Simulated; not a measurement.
```yaml
crystal:
  lattice:
    - [2.49881, 0.00000, 0.00000]
    - [0.00000, 4.16084, 0.00000]
    - [0.00000, 0.00000, 26.54153]
  atoms:
    - { symbol: C, position: [0.00000, 0.91228, 0.28822] }
    - { symbol: C, position: [0.00000, 0.58772, 0.28822] }
    - { symbol: C, position: [0.50000, 0.43489, 0.30676] }
    - { symbol: C, position: [0.50000, 0.06511, 0.30676] }
    - { symbol: C, position: [0.50000, 0.93544, 0.36443] }
    - { symbol: C, position: [0.50000, 0.56456, 0.36443] }
    - { symbol: C, position: [0.00000, 0.43714, 0.39105] }
    - { symbol: C, position: [0.00000, 0.06286, 0.39105] }
    - { symbol: C, position: [0.00000, 0.93687, 0.44568] }
    - { symbol: C, position: [0.00000, 0.56313, 0.44568] }
    - { symbol: C, position: [0.50000, 0.43717, 0.47279] }
    - { symbol: C, position: [0.50000, 0.06283, 0.47279] }
    - { symbol: C, position: [0.50000, 0.93717, 0.52721] }
    - { symbol: C, position: [0.50000, 0.56283, 0.52721] }
    - { symbol: C, position: [0.00000, 0.43687, 0.55432] }
    - { symbol: C, position: [0.00000, 0.06313, 0.55432] }
    - { symbol: C, position: [0.00000, 0.93714, 0.60895] }
    - { symbol: C, position: [0.00000, 0.56286, 0.60895] }
    - { symbol: C, position: [0.50000, 0.43544, 0.63557] }
    - { symbol: C, position: [0.50000, 0.06456, 0.63557] }
    - { symbol: C, position: [0.50000, 0.93489, 0.69324] }
    - { symbol: C, position: [0.50000, 0.56511, 0.69324] }
    - { symbol: C, position: [0.00000, 0.41228, 0.71178] }
    - { symbol: C, position: [0.00000, 0.08772, 0.71178] }
```

Computed with DFT PBEsol, scalar-relativistic, plane waves, PAW.

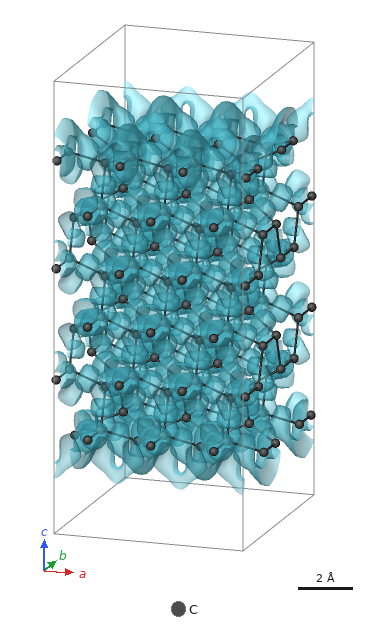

C (slab). Isosurface of the electron localisation function at 0.7 (cyan), seen slightly off an axis. Core shells and regions of very low density are left out. Sticks mark near contacts.

Q: Where are the electrons localised?

A: The ELF exceeds this value in 38 regions between bonded C–C atoms (shared pairs), counted in one cell of 24 atoms. Counts are for one cell; the picture repeats the cell along the surface.

Values along some short contacts:
C–C (1.35 Å): the ELF peaks at about 0.90 between the atoms; a covalent bond. C–C (1.49 Å): the ELF peaks at about 0.95 between the atoms; a covalent bond.

Run time: the PBEsol relaxation behind this (24 atoms in its input) took 3.5 min (wall time) on 2 threads of Arm Neoverse V2, with a peak memory of 0.75 GiB. Command: `dft run input.yaml --threads 2 --pin off --max-ram 5120MiB --backend cpu --events-out ev --progress --plain --runs-dir out`. The host was shared, so the time is rough. The program was a development build.
